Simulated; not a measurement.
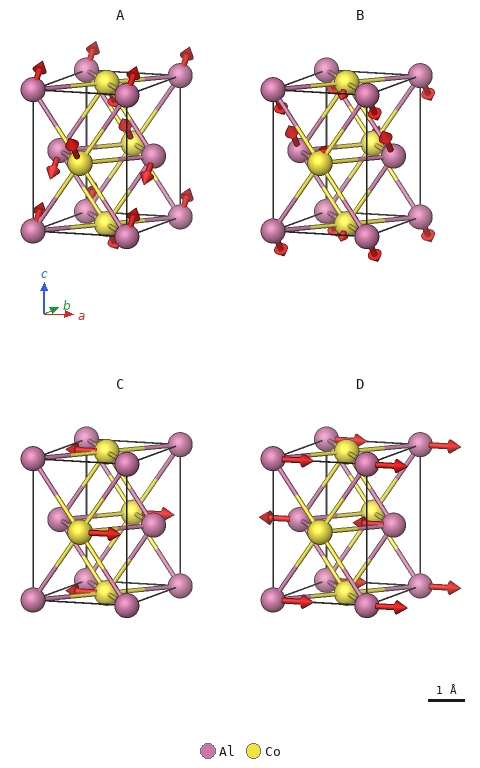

Four modes of solid AlCo at the zone centre of a doubled cell, in no order (one member of each degenerate set). The red arrows are the displacements of the atoms (eigenvector over the root of the mass), of arbitrary overall length and sign. Style: ball-and-stick. Shown: the cell of the calculation, slightly off an axis.

All numbers below come from an electronic-structure code, DFT PBE, scalar-relativistic, plane waves, PAW. Set-up: plane-wave cutoff 420 eV; k-point mesh 22 × 16 × 16; occupations gaussian; smearing width 0.15 eV; no spin polarisation.

**Order them from the lowest to the highest frequency (imaginary ones first).**

A (186 cm⁻¹), C (232 cm⁻¹), D (278 cm⁻¹), B (382 cm⁻¹). A, doubly degenerate: Atoms of one kind move against one another, with no net shift of any sublattice; the kinetic energy is shared as Co 76 %, Al 24 %. C, non-degenerate: The Al atoms stay at rest; all motion is along a of the drawn cell; atoms of one kind move against one another, with no net shift of their sublattice. D, non-degenerate: The Co atoms stay at rest; all motion is along a of the drawn cell; atoms of one kind move against one another, with no net shift of their sublattice. B, doubly degenerate: Atoms of one kind move against one another, with no net shift of any sublattice; the kinetic energy is shared as Al 75 %, Co 25 %. The crystal is metallic in this run.

Limits of the set-up: an element that often carries a moment was run without spin polarisation.

Time and hardware: the PBE phonon run behind this needed 5.1 min (wall time) on 2 threads of AMD EPYC 7571, with a peak memory of 1.4 GiB. Command: `dft run input.yaml --threads 2 --pin off --max-ram 5120MiB --backend cpu --events-out ev --progress --plain --runs-dir out`. The host was shared, so the time is rough. The program was a development build.
